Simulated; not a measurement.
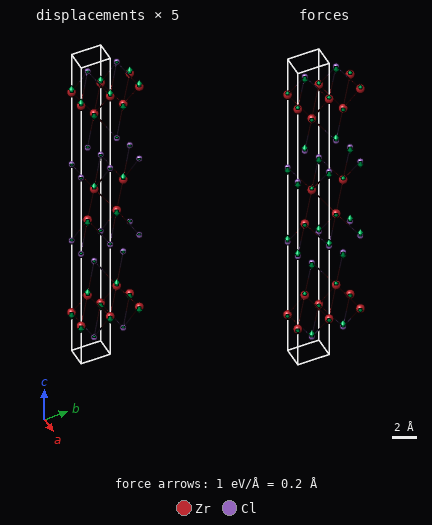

Left: a symmetric starting cell of ZrCl, with green arrows for the displacements applied to it (without the part that the change of the cell carries along). Right: the displaced structure with the computed forces. Besides, the cell is strained by −1.6 % along c and +7.4 % across it (volume +13.6 %). The picture is a ball-and-stick view of the conventional cell (3 times the calculation's cell), repeated 1 × 2 × 1 with one cell outlined, seen from a free direction. Lengths and directions refer to the drawn axes.

Level of theory: DFT PBEsol, scalar-relativistic, plane waves, PAW. Settings: plane-wave cutoff 420 eV; k-point mesh 15 × 15 × 15; occupations gaussian; smearing width 0.1 eV; no spin polarisation.

### How do the forces relate to the distortion?

Atoms are displaced by up to 0.13 Å (root mean square over those that move 0.10 Å) relative to the cell. No relaxation follows. The starting cell wasn't computed here and needn't be at equilibrium, so the pressure needn't be due to the change alone. The pressure is −12.7 GPa (not all of it need come from the change, since the unchanged cell can be under pressure at this level too). The principal stresses (compression positive) are −14.7 GPa along c and −11.7 GPa across it. The largest forces, 3.3 eV/Å, act on 2 Cl atoms of the calculation's cell. The forces point along the displacements, not back (cosine 0.76). Some distances before and after: Zr–Zr 2.866 → 3.136 Å, Cl–Zr 3.106 → 3.044 Å. The space group stays R-3m (No. 166).

Time and hardware: the PBEsol single point behind this (4 atoms in its input) needed 37 s of wall time on one thread (processor not recorded). The program was a development build.
